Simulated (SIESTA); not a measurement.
## Energy of TiSi₂ along an even scaling of the cell

System: TiSi₂ (Immm, 3 atoms in the cell).
Method: Kohn-Sham DFT of a periodic cell, LDA, PseudoDojo 0.4 standard, converted to PSML, no spin polarisation (SIESTA 5.4.2).

The 7 runs differ only in the geometry, by an even scaling of the cell at fixed fractional positions. The structure derives from a Materials Project entry.

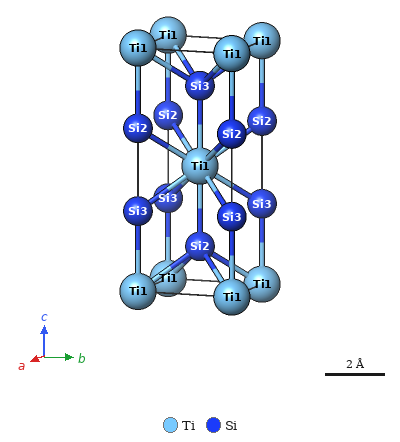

Figure 1. The structure of run 4 (ball-and-stick view of the cell 2 times as large as that of the calculation, set on its symmetry axes, seen slightly off an axis; atoms are numbered from 1 in the order of the input). An atom can appear more than once, as a periodic image.

### Input of run 4
```
SystemName                      TiSi2
SystemLabel                     TiSi2
NumberOfSpecies                 2
NumberOfAtoms                   3
%block ChemicalSpeciesLabel
  1  22 Ti
  2  14 Si
%endblock ChemicalSpeciesLabel

LatticeConstant                 1.0 Ang
%block LatticeVectors
    -1.4728720000     1.7121300000     4.2120830000
     1.4728720000    -1.7121300000     4.2120830000
     1.4728720000     1.7121300000    -4.2120830000
%endblock LatticeVectors
AtomicCoordinatesFormat         Fractional
%block AtomicCoordinatesAndAtomicSpecies
     0.0000000000     0.0000000000     0.0000000000  1  Ti
     0.6700780000     0.6700780000     0.0000000000  2  Si
     0.3299220000     0.3299220000     0.0000000000  2  Si
%endblock AtomicCoordinatesAndAtomicSpecies

%block kgrid.MonkhorstPack
   12   0   0  0.0
    0  12   0  0.0
    0   0  12  0.0
%endblock kgrid.MonkhorstPack
XC.Functional                   LDA
XC.Authors                      PW92
PAO.BasisSize                   DZP
PAO.EnergyShift                 0.003 Ry
Mesh.Cutoff                     800 Ry
OccupationFunction              FD
ElectronicTemperature           0.05 eV
MaxSCFIterations                120
SCF.MustConverge                false
SCF.Mixer.Method                Pulay
SCF.Mixer.Weight                0.25
SCF.Mixer.History               8
SCF.DM.Tolerance                5.0e-05
SCF.H.Tolerance                 1.0e-03 eV
WriteForces                     true
Charge.Mulliken                 end
%block PAO.Basis
  Ti 5
  n=3 0 2
    3.157 0.000
  n=4 0 2
    8.686 0.000
  n=3 1 2
    3.575 0.000
  n=4 1 1
    8.686
  n=3 2 2
    6.229 0.000
%endblock PAO.Basis
```

Command:
```bash
siesta < TiSi2.fdf > TiSi2.out 2>&1
```

Run 6 differs from it as follows:
```diff
-    -1.4728720000     1.7121300000     4.2120830000
-     1.4728720000    -1.7121300000     4.2120830000
-     1.4728720000     1.7121300000    -4.2120830000
+    -1.4922541174     1.7346606101     4.2675115011
+     1.4922541174    -1.7346606101     4.2675115011
+     1.4922541174     1.7346606101    -4.2675115011
```

### Results, with one run withheld

```tsv
run	volume per atom (Å³)	free energy per atom, from the lowest run given (meV)	pressure (GPa)
1	13.313	2.24	2.97
2	13.596	0.00	−0.36
3	13.879	3.33	−3.34
4	14.162	11.66	−6.01
5	14.446	24.44	−8.39
6	14.729	?	?
7	15.012	61.57	−12.44
```

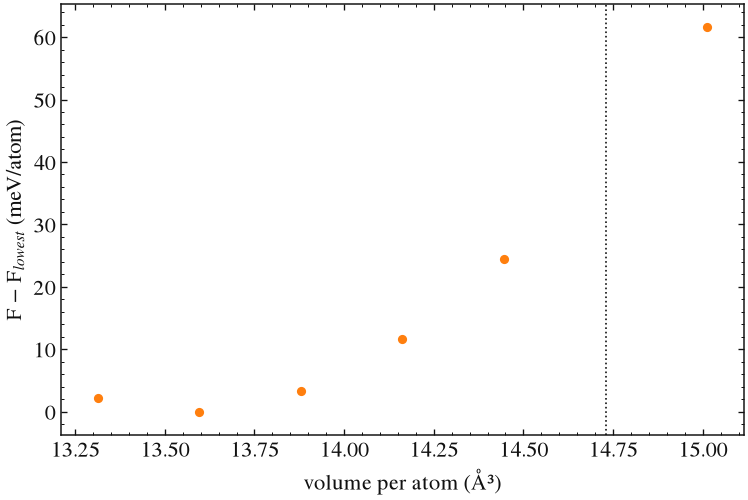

Figure 2. Free energy per atom of the runs given; the dotted line marks run 6.

Fit the runs given and predict run 6.

A cubic polynomial in V^(−2/3) (the Birch–Murnaghan form), fitted to the 6 runs given, misses them by at most 0.02 meV per atom. With x = V^(−2/3) − 0.17175 Å⁻², it reads F = 7.7705 − 3816.7 x + 4.6511e+05 x² + 4.0741e+05 x³ (meV per atom). At run 6 it gives 41.22 meV per atom, and the run itself gives 41.22. The slope of the fit gives a pressure −dF/dV of −10.54 GPa there, and the run prints −10.53 GPa. The fit has its minimum at 13.563 Å³ per atom, where V d²F/dV² gives 153 GPa. Cell shape and fractional positions are held, so this is the stiffness under even scaling; the relaxed bulk modulus wasn't computed.

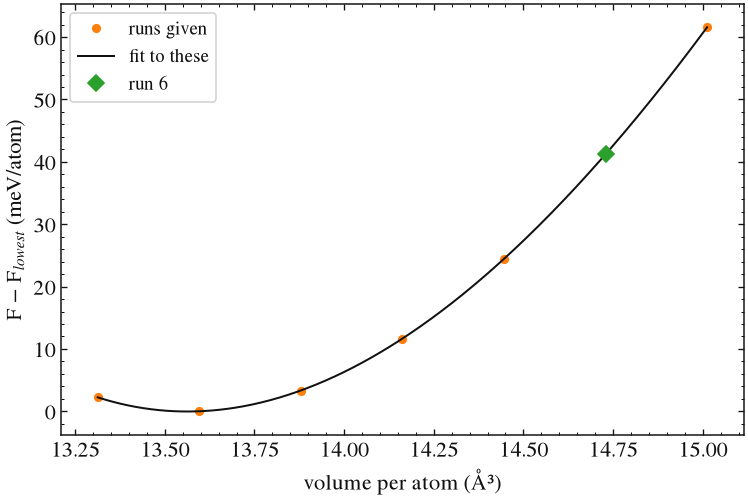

Figure 3. The fit and the withheld run.

### Some lines of the output (run 6)
```
[...]
outcell: Cell volume (Ang**3)        :     44.1867
stepf: Fermi-Dirac step function
siesta: Etot    =     -1847.144438
siesta: FreeEng =     -1847.155627
        iscf     Eharris(eV)        E_KS(eV)     FreeEng(eV)     dDmax    Ef(eV) dHmax(eV)
siesta: E_KS(eV) =            -1847.7727
siesta: E_KS - E_eggbox =     -1847.7727
siesta: Etot    =     -1847.772678
siesta: FreeEng =     -1847.784556
siesta:         Fermi =      -6.879032
siesta: Cell volume =         44.186743 Ang**3
    Orbital volume contribution        =           3.769841 eV
```

Notes: Points of doubt noted for this run: mulliken charges mean little with such far-reaching orbitals. With a small basis of atomic orbitals these values can differ much from converged plane-wave results.

Run times: 6 of the runs behind this (LDA single point; inputs of 3 atoms) needed 3.1 to 3.9 min of wall time each (median 3.4 min), on one thread of Arm Neoverse V2. The hosts were shared with other jobs.
